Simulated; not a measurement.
Ni2Si: single-point calculation (part 2 of 2)

The same run, continued: Ni2Si (12 atoms in the cell); DFT PBEsol, scalar-relativistic, plane waves, PAW, spin-polarised; cutoff 420 eV, 4×6×4 k-mesh, Gaussian smearing of 0.1 eV, collinear spins. The structure derives from an entry of the Crystallography Open Database.

Geometry of the input (Å; fractional positions):
```
4.9900  0.0000  0.0000
0.0000  3.7200  0.0000
0.0000  0.0000  7.0300
Si 0.2860  0.7500  0.6140
Si 0.7140  0.2500  0.3860
Si 0.2140  0.2500  0.1140
Si 0.7860  0.7500  0.8860
Ni 0.9580  0.7500  0.2030
Ni 0.0420  0.2500  0.7970
Ni 0.5420  0.2500  0.7030
Ni 0.4580  0.7500  0.2970
Ni 0.8250  0.7500  0.5630
Ni 0.1750  0.2500  0.4370
Ni 0.6750  0.2500  0.0630
Ni 0.3250  0.7500  0.9370
```

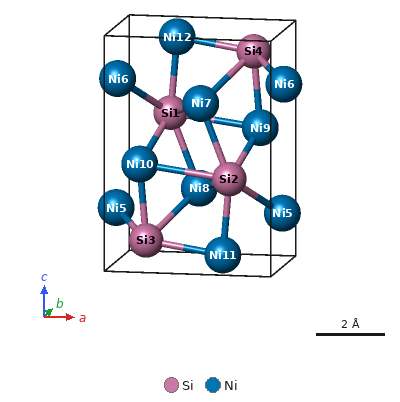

*The structure (ball-and-stick view of the cell of the calculation, seen slightly off an axis; atoms are numbered from 1 in the order of the input). An atom can appear more than once, as a periodic image.*

What the program printed, continued
```
SCF iter   1: F=—  HF=-48928.988620 eV  |F-HF|=—  |Δ(HF+E_count)|=         —  Δρ=1.89e-1 (↑1.39e-1 ↓1.89e-1)  dr2=4.34e0  dr2_m=3.18e1  M=3.294 μB ∫|m|=4.888 μB  β_m=0.30  ethr=2.76e-3  ⟨swp⟩=2.2  Hψ=36546  notcnv=0
Mixer restart at iter 1: flushing history
preconditioner: auto → Kerker (q_TF=auto, 2.823 Å⁻¹)  [metal: Δε(μ)=0.010 eV  Ē_g=9.921 eV  σ=0.100 eV  W_gap=0.06  n_scr=52 (ndim 8)  ℏωp=31.8 eV  f_vac=0.000  D(μ)=5.02/eV (n_scr^D=38)]
spin=Collinear: Kerker preconditioning applied to the charge; magnetization (m = ρ↑ − ρ↓) channel mixes plain (no charge-response kernel on spin).
spin-set hold released at iteration 1 (the charge has settled, or the pull on large starting moments outlasts its swing): the magnetisation degrees of freedom join the quasi-Newton model from the next iteration; the mixer history was flushed
SCF iter   2: F=—  HF=-48930.626529 eV  |F-HF|=—  |Δ(HF+E_count)|=    1.64e0  Δρ=1.30e-1 (↑1.19e-1 ↓1.30e-1)  dr2=1.30e0  dr2_m=1.84e1  M=2.842 μB ∫|m|=4.254 μB  β_m=0.65  ethr=2.71e-3  ⟨swp⟩=2.6  Hψ=10973  notcnv=0  defer=15
SCF iter   3: F=—  HF=-48936.174761 eV  |F-HF|=—  |Δ(HF+E_count)|=    5.55e0  Δρ=1.06e-1 (↑4.92e-2 ↓1.06e-1)  dr2=1.87e1  dr2_m=1.26e0  M=0.531 μB ∫|m|=1.209 μB  β_m=0.49  ethr=8.14e-4  ⟨swp⟩=3.1  Hψ=16615  notcnv=0  defer=781
SCF iter   4: F=—  HF=-48933.226431 eV  |F-HF|=—  |Δ(HF+E_count)|=    2.95e0  Δρ=2.24e-2 (↑2.10e-2 ↓2.24e-2)  dr2=1.29e0  dr2_m=1.56e-1  M=0.335 μB ∫|m|=0.821 μB  β_m=0.40  ethr=8.14e-4  ⟨swp⟩=3.7  Hψ=16194  notcnv=0  defer=1146
SCF iter   5: F=—  HF=-48933.151373 eV  |F-HF|=—  |Δ(HF+E_count)|=   7.51e-2  Δρ=1.24e-2 (↑1.24e-2 ↓5.99e-3)  dr2=8.98e-2  dr2_m=7.16e-2  M=0.221 μB ∫|m|=0.617 μB  β_m=0.68  ethr=8.06e-4  ⟨swp⟩=2.1  Hψ=9401  notcnv=0  defer=1148
SCF iter   6: F=—  HF=-48933.202928 eV  |F-HF|=—  |Δ(HF+E_count)|=   5.16e-2  Δρ=6.96e-3 (↑6.96e-3 ↓3.13e-3)  dr2=6.32e-2  dr2_m=9.78e-3  M=0.083 μB ∫|m|=0.256 μB  β_m=0.84  ethr=5.61e-5  ⟨swp⟩=2.0  Hψ=9461  notcnv=0  defer=1148
SCF iter   7: F=—  HF=-48933.207402 eV  |F-HF|=—  |Δ(HF+E_count)|=   4.47e-3  Δρ=1.11e-3 (↑1.11e-3 ↓8.16e-4)  dr2=3.53e-3  dr2_m=7.51e-5  M=0.008 μB ∫|m|=0.021 μB  β_m=0.79  ethr=3.95e-5  ⟨swp⟩=1.5  Hψ=8216  notcnv=0  defer=1148
SCF iter   8: F=—  HF=-48933.207217 eV  |F-HF|=—  |Δ(HF+E_count)|=   1.85e-4  Δρ=6.71e-4 (↑3.98e-4 ↓6.71e-4)  dr2=8.32e-4  dr2_m=3.37e-5  M=0.005 μB ∫|m|=0.014 μB  β_m=0.89  ethr=2.21e-6  ⟨swp⟩=2.0  Hψ=9405  notcnv=0  defer=1148
SCF iter   9: F=—  HF=-48933.207215 eV  |F-HF|=—  |Δ(HF+E_count)|=   1.43e-6  Δρ=1.48e-4 (↑6.08e-5 ↓1.48e-4)  dr2=1.68e-5  dr2_m=8.02e-6  M=0.003 μB ∫|m|=0.005 μB  β_m=0.84  ethr=5.20e-7  ⟨swp⟩=1.6  Hψ=7683  notcnv=0  defer=1148
SCF iter  10: F=—  HF=-48933.207188 eV  |F-HF|=—  |Δ(HF+E_count)|=   2.78e-5  Δρ=1.28e-4 (↑1.28e-4 ↓7.84e-5)  dr2=4.44e-5  dr2_m=1.02e-6  M=0.001 μB ∫|m|=0.001 μB  β_m=0.84  ethr=1.05e-8  ⟨swp⟩=2.0  Hψ=12333  notcnv=0  defer=1148
SCF iter  11: F=—  HF=-48933.207185 eV  |F-HF|=—  |Δ(HF+E_count)|=   3.07e-6  Δρ=9.44e-6 (↑4.94e-6 ↓9.44e-6)  dr2=1.24e-7  dr2_m=1.71e-8  M=-0.000 μB ∫|m|=0.000 μB  β_m=0.85  ethr=1.05e-8  ⟨swp⟩=1.9  Hψ=8244  notcnv=0  defer=1148
SCF iter  12: F=—  HF=-48933.207185 eV  |F-HF|=—  |Δ(HF+E_count)|=   1.25e-7  Δρ=2.00e-5 (↑1.79e-5 ↓2.00e-5)  dr2=1.41e-6  dr2_m=2.23e-9  M=-0.000 μB ∫|m|=0.000 μB  β_m=0.85  ethr=6.25e-11  ⟨swp⟩=10.0  Hψ=37675  notcnv=0
iter 13 did not close the SCF: its close was put off for a magnetic moment that had not settled (scf_convergence_deferred on its scf_iter line)
SCF iter  13: F=-48933.207185 eV  HF=-48933.207185 eV  |F-HF|=2.10e-8  |Δ(HF+E_count)|=   9.61e-8  Δρ=3.59e-6 (↑1.66e-6 ↓3.59e-6)  dr2=2.53e-8  dr2_m=1.34e-9  M=-0.000 μB ∫|m|=0.000 μB  β_m=0.92  ethr=6.25e-11  ⟨swp⟩=2.0  Hψ=23017  notcnv=0
SCF iter  14: F=-48933.207185 eV  HF=-48933.207185 eV  |F-HF|=1.94e-9  |Δ(HF+E_count)|=   1.38e-9  Δρ=9.95e-7 (↑9.95e-7 ↓5.63e-7)  dr2=2.41e-9  dr2_m=5.87e-11  M=-0.000 μB ∫|m|=0.000 μB  ethr=1.58e-11  ⟨swp⟩=2.0  Hψ=18711  notcnv=0
WARN: the starting moments were not kept: the SCF closed with an absolute magnetisation of 1.0e-5 μB, where they sum to 16 μB in size (8 sites). That is at most 0.1 of that sum. Measured as dr2_m measures the in/out step, that magnetisation stands 2.5e-11 eV from none, at or under the dr2_threshold of 1.0e-7 eV: it is no larger than a step whose dr2_m would equal this threshold. The system may hold no moment; this SCF shows only that its start led to no more than that. To try another start: raise the starting moments (crystal.atoms[].spin, magnetization.per_species, magnetization.initial_magnetization, or on a non-collinear deck that types none of these the spinor_matrix: blocks that start its atoms; where the total moment is fixed, keep their sum and leave initial_magnetization as it is; typed ones take the place of any that the run laid by itself, positive ones on a crystal's lanthanoids without a Hubbard term where scf.initial_density.shell_occupations: [] is typed) or, if the notice of its spin-set hold's release reads "site moments contracting" or "site moments show no strong build", lengthen the hold (scf.mixing.spin_hold: { on: { confirm: 4 } }). Each may lead to a state that holds a moment. A second SCF, from the converged charge density, with the starting moments and any scf.initial_density.shell_occupations laid on it anew, would have followed, and was not run: the deck does not ask for one (magnetization.retry_lost_moments is false, the default). To let it run, set magnetization.retry_lost_moments: true and run the deck again, where that key's refused combinations let it; where memory then withholds it, that run's warning says so.
SCF 1 converged in 14 iterations: F = -48933.207185 eV  dr2 = 2.41e-9
  greatest PAW one-centre occupation: 1.001 electrons in one spin orbital (limit 2), on the Ni atom at site 7 (counted from 0), in its partial waves of l = 1
SCF converged after 14 iterations
Magnetization: -0.0000 μB (80.0000 up, 80.0000 down)
Absolute magnetization: 0.0000 μB (∫|ρ↑−ρ↓|, with the PAW one-centre terms)
Spin contamination: 0.0000 ħ² per cell (⟨S²⟩ above its minimum at these occupations)
Per-site moments (μB) at R_I (Å): [(-1.9309725645909268e-7, 0.9400933940979119), (-1.9309725666123362e-7, 0.9400933940979117), (-1.9309725661474456e-7, 0.9400933940979117), (-1.930972564330744e-7, 0.9400933940979117), (-9.12014774864495e-7, 0.9658946159052578), (-9.120147752755283e-7, 0.9658946159052577), (-9.120147751230537e-7, 0.965894615905258), (-9.120147751336088e-7, 0.9658946159052578), (1.0333891766539883e-6, 0.9400933940979117), (1.0333891765623228e-6, 0.9400933940979117), (1.0333891768716126e-6, 0.9400933940979117), (1.0333891768021978e-6, 0.9400933940979119)]
Free energy (F): -48933.207185 eV
Harris-Foulkes:  -48933.207185 eV  (|F-HF|=1.94e-9)
Internal energy: -48933.179578 eV  (E = F + TS)
E sigma→0 (E₀):  -48933.193381 eV
Entropy (-TS):   -0.027607 eV (-2.301 meV/atom)
Fermi energy:    17.194925 eV
--- Per-component energies (eV) ---
  E_band       = -2295.282398
  E_kinetic    = 2461.460905
  E_local      = -31656.947476  (includes V_loc(G=0)·N_el)
  E_nonlocal   = 5204.389108
  E_hartree    = 13502.569343
  E_xc         = -908.217429
  E_vxc        = -1080.150258  (∫ρ·V_xc dr)
  E_paw        = -14771.761832  (= ΣΔE_a)
  E_vpaw       = -4229.175965  (= ΣTr[D̂ρ^β])
  E_aug_tail   = 0.004041  (compensation charges beyond the density's cutoff)
  E_ewald      = -22766.380791
  E_core_change = 1.704553  (= ΣΔE_core)
  E_smearing   = -0.027607  (= −TS)
  E_closure    = -0.000000  (closes the sum)
  Σ components = -48933.207185   (vs F -48933.207185, Δ=0.00e0)
--- Forces (eV/Å), atoms counted from 1 ---
  atom   1  Si    -0.03330427     0.00000000    -0.06860769
  atom   2  Si     0.03330427    -0.00000000     0.06860769
  atom   3  Si     0.03330427    -0.00000000    -0.06860769
  atom   4  Si    -0.03330427    -0.00000000     0.06860769
  atom   5  Ni     0.10783562     0.00000000     0.21822099
  atom   6  Ni    -0.10783562     0.00000000    -0.21822099
  atom   7  Ni    -0.10783562     0.00000000     0.21822099
  atom   8  Ni     0.10783562     0.00000000    -0.21822099
  atom   9  Ni     0.23723432     0.00000000    -0.24287576
  atom  10  Ni    -0.23723432     0.00000000     0.24287576
  atom  11  Ni    -0.23723432     0.00000000    -0.24287576
  atom  12  Ni     0.23723432     0.00000000     0.24287576
  max |Σ_I F_I| component: 2.78e-17 eV/Å
--- Stress (GPa, compression-positive) ---
       -5.552998       0.000000       0.000000
        0.000000      -3.955117       0.000000
        0.000000       0.000000      -4.065027
  P = ⅓ Tr σ = -4.5244 GPa (-45.244 kbar)
--- Band table (eV; the first three rows and the last of 72) ---
  k-point 0 ↑: bands = ["-86.1061", "-86.1055", "-86.1018", "-86.1018", "-85.9638", "-85.9634", "-85.9569", "-85.9568", "-46.7377", "-46.7352", "-46.7351", "-46.7304", "-46.6776", "-46.6639", "-46.6551", "-46.6437", "-46.6263", "-46.6232", "-46.6021", "-46.5992", "-46.5803", "-46.5788", "-46.5750", "-46.5742", "-46.5384", "-46.5343", "-46.4930", "-46.4925", "-46.4690", "-46.4621", "-46.4373", "-46.4361", "4.4346", "7.0450", "7.1003", "8.9128", "10.4703", "10.9326", "11.6642", "12.0698", "12.3439", "12.4978", "12.6701", "12.7395", "12.9788", "13.0597", "13.1865", "13.3080", "13.6535", "13.7048", "13.8512", "13.8555", "13.9966", "14.0456", "14.4326", "14.5064", "14.5547", "14.6905", "14.7639", "14.8220", "14.9288", "15.0591", "15.1697", "15.1759", "15.2602", "15.2634", "15.2962", "15.4112", "15.5492", "15.5687", "15.5884", "15.7684", "15.8245", "15.9206", "15.9520", "16.0803", "16.1892", "16.2338", "16.5376", "16.9418", "17.8838", "18.0664", "19.1426", "19.4068", "19.6898", "20.1010", "20.7713", "20.7972", "21.3037", "21.7109", "22.2195", "22.4200", "23.3509", "23.4050", "23.7065", "24.8096", "25.0013", "25.0062", "25.6011", "26.0644", "26.2368", "26.9803", "27.3958", "27.4427", "27.6691", "27.7115"]
  k-point 1 ↑: bands = ["-86.1060", "-86.1056", "-86.1018", "-86.1018", "-85.9637", "-85.9634", "-85.9569", "-85.9568", "-46.7376", "-46.7365", "-46.7335", "-46.7308", "-46.6762", "-46.6673", "-46.6520", "-46.6447", "-46.6259", "-46.6238", "-46.6016", "-46.5995", "-46.5801", "-46.5791", "-46.5749", "-46.5743", "-46.5378", "-46.5349", "-46.4929", "-46.4926", "-46.4679", "-46.4630", "-46.4371", "-46.4362", "4.6178", "6.0050", "8.1386", "8.9260", "10.5420", "11.0788", "11.2987", "11.9569", "12.2879", "12.4168", "12.7017", "12.8847", "13.0103", "13.0650", "13.1296", "13.4064", "13.6120", "13.6538", "13.6620", "13.7834", "14.0733", "14.3095", "14.3281", "14.4177", "14.4321", "14.6531", "14.8601", "14.9163", "14.9241", "14.9530", "15.1874", "15.2484", "15.2746", "15.3891", "15.4258", "15.4517", "15.4981", "15.6191", "15.6673", "15.8057", "15.8206", "15.8540", "15.9918", "16.1363", "16.2073", "16.3907", "16.5506", "16.8697", "17.3904", "18.1751", "18.4458", "18.5456", "20.5126", "20.6310", "21.0945", "21.1488", "21.1746", "21.7396", "21.8971", "22.9982", "23.3164", "23.7090", "23.7295", "24.4992", "24.7003", "24.7838", "25.5163", "26.1036", "26.2034", "26.5236", "26.7303", "27.3493", "27.4414", "28.0757"]
  k-point 2 ↑: bands = ["-86.1058", "-86.1058", "-86.1018", "-86.1018", "-85.9636", "-85.9636", "-85.9569", "-85.9569", "-46.7373", "-46.7373", "-46.7319", "-46.7319", "-46.6725", "-46.6725", "-46.6477", "-46.6477", "-46.6249", "-46.6249", "-46.6005", "-46.6005", "-46.5796", "-46.5796", "-46.5745", "-46.5745", "-46.5364", "-46.5364", "-46.4927", "-46.4927", "-46.4654", "-46.4654", "-46.4367", "-46.4367", "5.1552", "5.1552", "8.7955", "8.7955", "10.7920", "10.7920", "11.5325", "11.5325", "12.3867", "12.3867", "12.6174", "12.6174", "13.1561", "13.1561", "13.3080", "13.3080", "13.5539", "13.5539", "13.6505", "13.6505", "14.1832", "14.1832", "14.3722", "14.3722", "14.6447", "14.6447", "14.9246", "14.9246", "14.9583", "14.9583", "15.1803", "15.1803", "15.3311", "15.3311", "15.4552", "15.4552", "15.6131", "15.6131", "15.7447", "15.7447", "16.0602", "16.0602", "16.0916", "16.0916", "16.1122", "16.1122", "16.7688", "16.7688", "17.3799", "17.3799", "18.5650", "18.5650", "20.2345", "20.2345", "21.1409", "21.1409", "21.7164", "21.7164", "23.1624", "23.1624", "23.7338", "23.7338", "24.3368", "24.3368", "24.6165", "24.6165", "24.6866", "24.6866", "26.0516", "26.0516", "27.1747", "27.1747", "27.6400", "27.6400"]
  k-point 35 ↓: bands = ["-86.1036", "-86.1036", "-86.1036", "-86.1036", "-85.9604", "-85.9604", "-85.9604", "-85.9604", "-46.7350", "-46.7350", "-46.7350", "-46.7350", "-46.6613", "-46.6613", "-46.6613", "-46.6613", "-46.6225", "-46.6225", "-46.6225", "-46.6225", "-46.5680", "-46.5680", "-46.5680", "-46.5680", "-46.5115", "-46.5115", "-46.5115", "-46.5115", "-46.4531", "-46.4531", "-46.4531", "-46.4531", "7.9426", "7.9426", "7.9426", "7.9426", "9.9974", "9.9974", "9.9974", "9.9974", "12.6995", "12.6995", "12.6995", "12.6995", "13.1539", "13.1539", "13.1539", "13.1539", "13.7387", "13.7387", "13.7387", "13.7387", "14.1550", "14.1550", "14.1550", "14.1550", "14.5458", "14.5458", "14.5458", "14.5458", "14.9623", "14.9623", "14.9623", "14.9623", "15.2137", "15.2137", "15.2137", "15.2137", "15.4351", "15.4351", "15.4351", "15.4351", "15.7154", "15.7154", "15.7154", "15.7154", "16.4388", "16.4388", "16.4388", "16.4388", "17.6914", "17.6914", "17.6914", "17.6914", "19.7805", "19.7805", "19.7805", "19.7805", "22.5440", "22.5440", "22.5440", "22.5440", "23.8761", "23.8761", "23.8761", "23.8761", "27.1621", "27.1621", "27.1621", "27.1621", "27.6884", "27.6884", "27.6884", "27.6884", "29.3247", "29.3247"]
--- Löwdin populations: 12 sites ---
  site symbol       q [e]    m [muB]
     0     Si      4.4208    -0.0000
     1     Si      4.4208    -0.0000
     2     Si      4.4208    -0.0000
     3     Si      4.4208    -0.0000
     4     Ni     17.5616    -0.0000
     5     Ni     17.5616    -0.0000
     6     Ni     17.5616    -0.0000
     7     Ni     17.5616    -0.0000
     8     Ni     17.5626     0.0000
     9     Ni     17.5626     0.0000
    10     Ni     17.5626     0.0000
    11     Ni     17.5626     0.0000
  spilling = 0.011374 (of n_electrons = 160.000000)
```

File populations.tsv
```
# site	symbol	l	j	q_up	q_dn
# orbitals = lowdin
# n_electrons = 160.000000
# spilling = 0.011374
0	Si	0_3S	-	0.679034	0.679034
0	Si	1_3P	-	1.531354	1.531355
1	Si	0_3S	-	0.679034	0.679034
1	Si	1_3P	-	1.531354	1.531355
2	Si	0_3S	-	0.679034	0.679034
2	Si	1_3P	-	1.531354	1.531355
3	Si	0_3S	-	0.679034	0.679034
3	Si	1_3P	-	1.531354	1.531355
4	Ni	0_3S	-	0.995516	0.995516
4	Ni	0_4S	-	0.307798	0.307798
4	Ni	1_3P	-	2.997779	2.997779
4	Ni	2_3D	-	4.479711	4.479712
5	Ni	0_3S	-	0.995516	0.995516
5	Ni	0_4S	-	0.307798	0.307798
5	Ni	1_3P	-	2.997779	2.997779
5	Ni	2_3D	-	4.479711	4.479712
6	Ni	0_3S	-	0.995516	0.995516
6	Ni	0_4S	-	0.307798	0.307798
6	Ni	1_3P	-	2.997779	2.997779
6	Ni	2_3D	-	4.479711	4.479712
7	Ni	0_3S	-	0.995516	0.995516
7	Ni	0_4S	-	0.307798	0.307798
7	Ni	1_3P	-	2.997779	2.997779
7	Ni	2_3D	-	4.479711	4.479712
8	Ni	0_3S	-	0.994376	0.994376
8	Ni	0_4S	-	0.307728	0.307728
8	Ni	1_3P	-	2.996977	2.996977
8	Ni	2_3D	-	4.482239	4.482238
9	Ni	0_3S	-	0.994376	0.994376
9	Ni	0_4S	-	0.307728	0.307728
9	Ni	1_3P	-	2.996977	2.996977
9	Ni	2_3D	-	4.482239	4.482238
10	Ni	0_3S	-	0.994376	0.994376
10	Ni	0_4S	-	0.307728	0.307728
10	Ni	1_3P	-	2.996977	2.996977
10	Ni	2_3D	-	4.482239	4.482238
11	Ni	0_3S	-	0.994376	0.994376
11	Ni	0_4S	-	0.307728	0.307728
11	Ni	1_3P	-	2.996977	2.996977
11	Ni	2_3D	-	4.482239	4.482238
```

Key numbers

- outcome: converged
- space group (tolerance 0.01 Å): Pnma (62)
- electrons treated: 160
- free energy: −48933.2072 eV
- Fermi energy: 17.195 eV
- gap on the k-point mesh: none (metallic)
- net moment of the cell: 0.00 μB
- integrated absolute moment: 0.00 μB
- pressure: −4.52 GPa
- largest force (length of the vector): 0.340 eV/Å
- hardware: 2 threads of Intel Xeon @ 2.50GHz (Skylake/Cascade Lake), 32 GiB of memory available, shared host
- wall time: 63 s (CPU time 2 min)
- peak memory: 0.98 GiB

Remarks

The program warns: starting moments were lost or changed.
